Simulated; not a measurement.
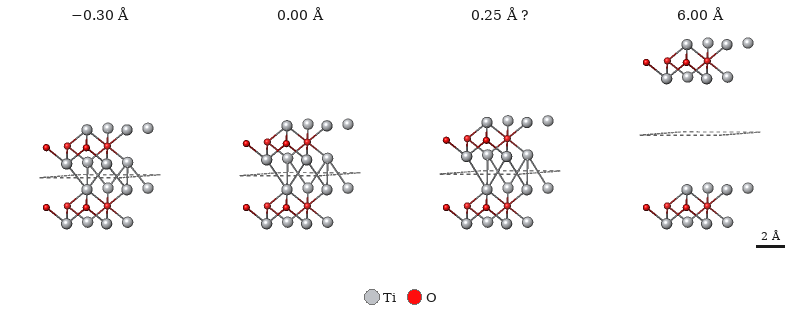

A scan of crystalline Ti$_{2}$O (P-3m1): the crystal is pulled apart rigidly along the normal of the (0 0 1) plane of the conventional cell, at a cut between a plane of Ti below and one of Ti above, 2.24 Å apart. One cut stands in each cell, which starts 14.2 Å high; nothing is relaxed, and the dashed outline marks the cut. The picture is a ball-and-stick view of the layers on both sides of the cut, seen from the side, nearly along the cut plane.

Method: DFT PBEsol, scalar-relativistic, plane waves, PAW. (plane-wave cutoff 420 eV; k-point mesh 18 × 18 × 4; occupations gaussian; smearing width 0.15 eV; no spin polarisation). Energies (free energies at the smearing named) are counted from the relaxed crystal.

| opening (Å) | ΔE per area (J/m²) |
| --- | --- |
| −0.30 | 0.90 |
| 0.00 | 0.00 |
| 0.25 | ? |
| 0.50 | 1.18 |
| 1.00 | 2.99 |
| 1.50 | 4.40 |
| 2.00 | 5.31 |
| 3.00 | 6.05 |
| 6.00 | 6.23 |

Q: Fill in the missing row.

A: A straight line between the two neighbours gives 0.59 J/m². A cubic through the four nearest rows (−0.30, 0.00, 0.50, 1.00) gives, with Lagrange weights, (−0.1502)(0.90) + (0.6875)(0.00) + (0.5156)(1.18) + (−0.0529)(2.99) = 0.32 J/m². The calculation gives 0.37 J/m², so the cubic is 0.05 J/m² too low and the straight line 0.22 J/m² too high, as the curve bends upwards here.

The whole profile:

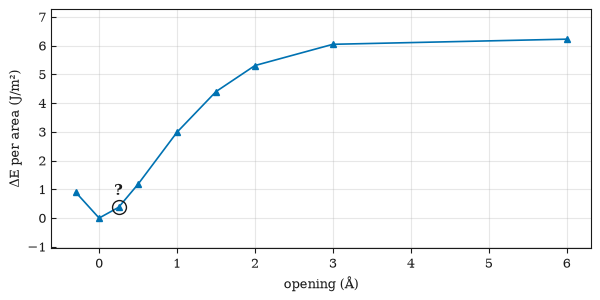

Cost: 9 of the runs behind this (PBEsol single point; inputs of 9 atoms) needed 23 to 41 s of wall time each (median 30 s), on 2 threads of Arm Neoverse V1. Launch command: `dft run input.yaml --threads 2 --pin off --max-ram 5120MiB --backend cpu --events-out ev --progress --plain --runs-dir out`. The hosts were shared, and the program was a development build.
